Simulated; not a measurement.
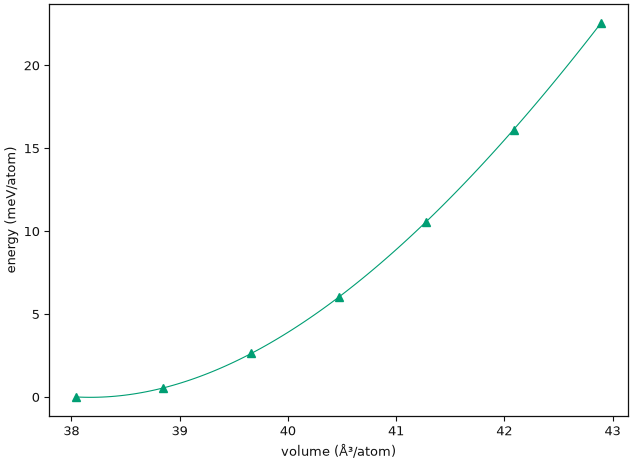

The picture above shows the energy against volume for CsBr, space group Pm-3m (No. 221).

Starting cell:
```yaml
crystal:
  lattice:
    - [4.32562, 0.00000, 0.00000]
    - [0.00000, 4.32562, 0.00000]
    - [0.00000, 0.00000, 4.32562]
  atoms:
    - { symbol: Cs, position: [0.00000, 0.00000, 0.00000] }
    - { symbol: Br, position: [0.50000, 0.50000, 0.50000] }
```

Method: all-electron LAPW DFT, no spin polarisation; energies at scaled volumes of the given cell, shape and fractions fixed, counted from the fit's minimum, third-order Birch-Murnaghan fit. Level: PBEsol.

k mesh 6×6×6; occupations Fermi–Dirac; smearing width 0.05 eV; potentials all electron LAPW, scalar relativistic; program settings basis error eV/atom 0.001.

This calculation gives: equilibrium volume 38.18 Å³/atom and bulk modulus 15.9 GPa.

Now the level changes from PBEsol to r2SCAN. How do these quantities change?

The equilibrium volume rises from 38.18 to 40.41 Å³/atom (+5.8 %) and the bulk modulus falls from 15.9 to 15.4 GPa (−3.1 %).

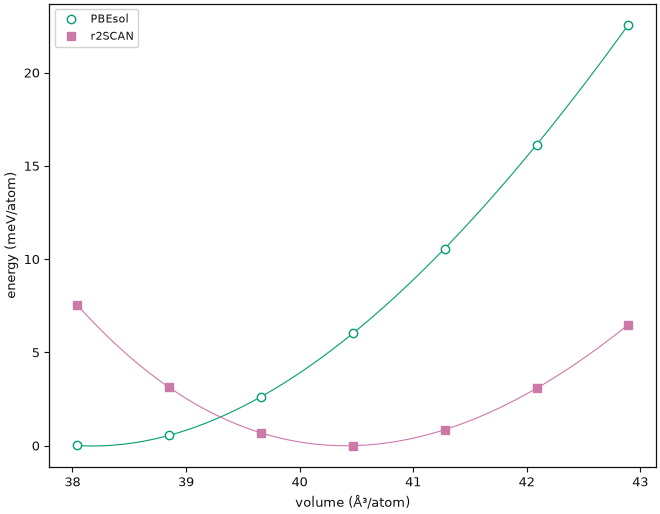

The two results together.

For PBEsol, limits of the calculation: the fit and the printed pressures may not fully agree, or the minimum may lie near the end of the range.

V0 and the bulk modulus come from third-order Birch–Murnaghan fits.

Wall times with 2 atoms in the input: PBEsol equation of state, 40 s; r2SCAN equation of state, 57 s. They ran on one thread of Intel Xeon at 2.7 GHz. This isn't a like-for-like benchmark. The hosts were shared with other jobs. The program was a development build.
